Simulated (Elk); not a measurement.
The cell of CaF$_{2}$ in space group Fm-3m. Source of the atomic positions: a calculation's input that goes back to an entry of the Crystallography Open Database (an earlier step may have relaxed or displaced it).

```
CELL_PARAMETERS angstrom
5.46250 0.00000 0.00000
0.00000 5.46250 0.00000
0.00000 0.00000 5.46250
ATOMIC_POSITIONS crystal
Ca 0.00000 0.00000 0.00000
F 0.25000 0.75000 0.75000
F 0.25000 0.25000 0.75000
Ca 0.00000 0.50000 0.50000
F 0.25000 0.25000 0.25000
F 0.25000 0.75000 0.25000
Ca 0.50000 0.00000 0.50000
F 0.75000 0.75000 0.25000
F 0.75000 0.25000 0.25000
Ca 0.50000 0.50000 0.00000
F 0.75000 0.25000 0.75000
F 0.75000 0.75000 0.75000
```

Q: Take as void every point where the procrystal density (the sum of the densities of spherically averaged neutral Hartree-Fock atoms) is below 0.01 e/bohr³. What do the voids look like?

A: The voids take about 13 % of the cell (20 Å³ of 163.0 Å³) and are bounded by about 61 Å² of surface per cell. They are isolated pockets that do not connect across cells.

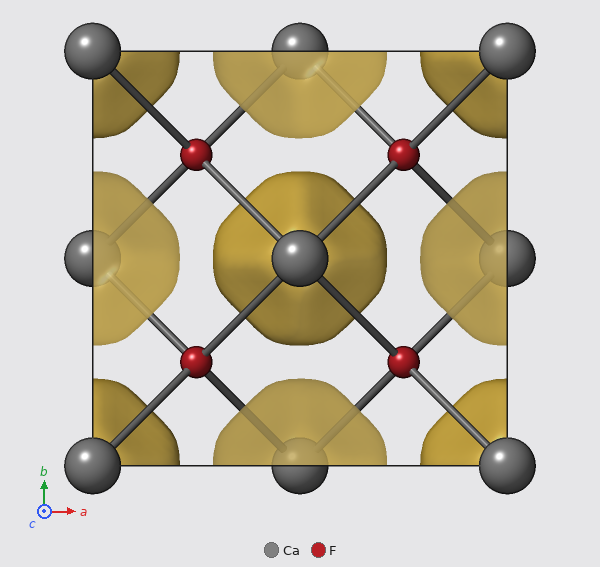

The voids drawn in 1×1×1 cells, view along the c axis. Pale faces close the region where the drawn box cuts it.

The calculation behind this (3 atoms in its input) took 37 s of wall time on one thread (processor not recorded).
